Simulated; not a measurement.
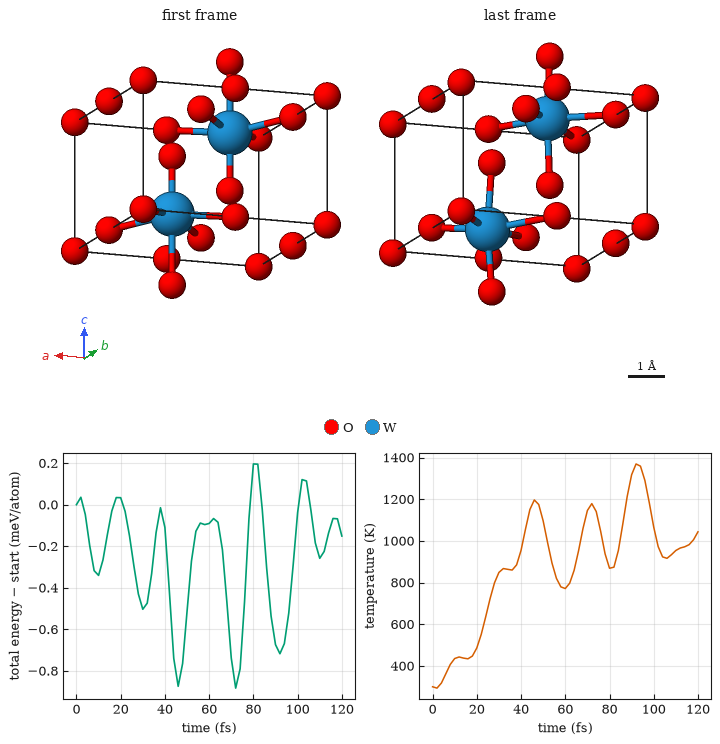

Molecular dynamics of an 8-atom cell of WO3 (set up in P4/nmm), 120 fs long. The picture is a ball-and-stick view of the simulation cell, seen from a free direction. Bonds to atoms that aren't drawn are left out.

Method: DFT, PAW plane waves, PBEsol. Settings: plane-wave cutoff 420 eV; k-point mesh 3 × 3 × 4; Gaussian smearing 0.1 eV; constant energy (NVE); velocities drawn for 300 K; time step 2 fs.

Q: Check the integration.

A: The total energy stays between −0.88 and 0.2 meV per atom of its start. A straight-line fit has a slope that amounts to −0.03 meV per atom over 120 fs (under 0.1 % of the mean kinetic energy), and the ripple about it is 0.9 % of the kinetic energy's fluctuation. With a drift under 2 % and a ripple under 7 %, the integration is accurate. The mean temperature in the second half is 1036 K (standard deviation 156 K). It is well above the start because potential energy is released as heat. The potential energy in the second half lies on average 83.5 meV per atom below the first frame.

The run behind this (8 atoms in its input) took 4.7 min of wall time on 2 threads of AMD EPYC 7R43 (Zen 3), with a peak memory of 0.47 GiB. The command was `dft run input.yaml --threads 2 --pin off --max-ram 2560MiB --backend cpu --events-out ev --progress --plain --runs-dir out`. The host was shared, and the program was a development build.
